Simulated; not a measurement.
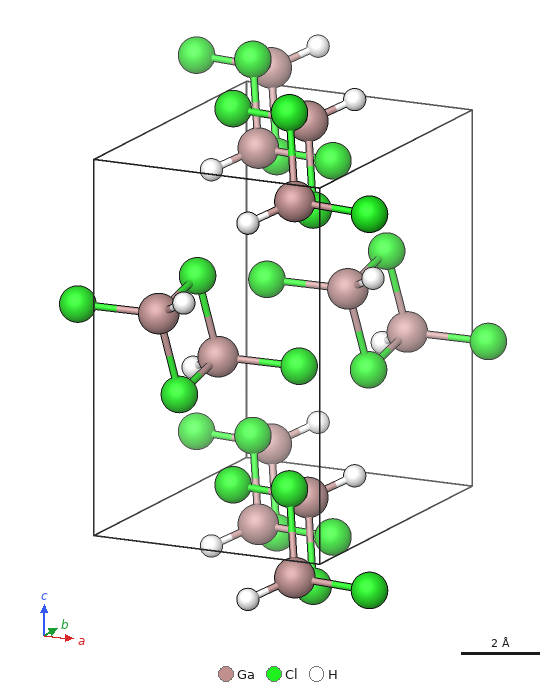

The image is a ball-and-stick drawing of a crystal, viewed slightly off an axis. The conventional unit cell is drawn as a box. Finite groups of bonded atoms are drawn whole. Cell: a = 6.19 Å, b = 11.92 Å, c = 9.88 Å, α = 90.00°, β = 93.52°, γ = 90.00°.

The model is a measured structure from the Crystallography Open Database, scaled to 99.6 % of the listed volume; its atoms and cell weren't optimised. A calculation with the program used it as input.

### What structure is drawn here?

The solid is GaHCl2. It belongs to space group C2/c (No. 15) and has a base-centred monoclinic lattice. Cell content: 8 Ga, 8 H, 16 Cl, that is 8 formula units. About every Ga there are three Cl and one H in a distorted tetrahedral arrangement (about 2.2 to 2.3 Å to Cl, 1.4 Å to H). Every H atom has one Ga at about 1.4 Å as neighbours. Cl takes two kinds of site: 8f with one Ga at about 2.2 Å; 8f with two Ga in a bent arrangement at about 2.3 Å. The bonds build separate Ga2H2Cl4 groups.

Computational set-up: DFT, PAW plane waves, PBE, 420 eV cutoff, k-points about 0.23 Å⁻¹ apart, Fermi-Dirac smearing of 0.1 eV, no spin polarisation.

### Predict the gap.

An insulator at this level, with a gap of 5.16 eV on the k-mesh.

### List the Bader charges.

Ga +1.40 e; H -0.26 e; Cl -0.58 to -0.55 e.

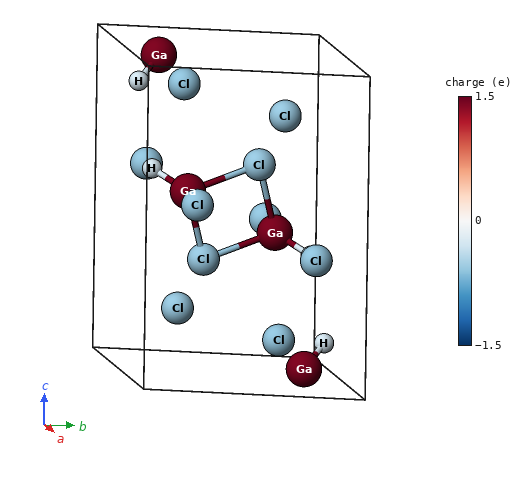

The atoms coloured by those charges. The run's cell of 16 atoms is drawn, so axes and origin can differ from the first picture.

### Has the structure come to rest?

No. The largest force is 2.98 eV/Å, on H. The pressure is 4.6 GPa, so the cell would expand.

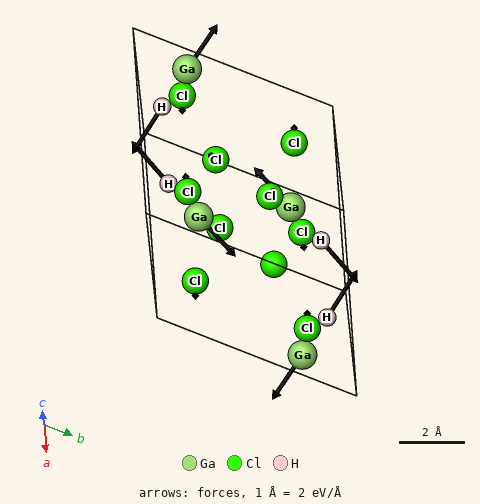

The forces as arrows. The run's cell of 16 atoms is drawn, so axes and origin can differ from the first picture.

Cost: the run behind this (16 atoms in its input) took 3.2 min (wall time) on one thread (processor not recorded). The program was a development build.
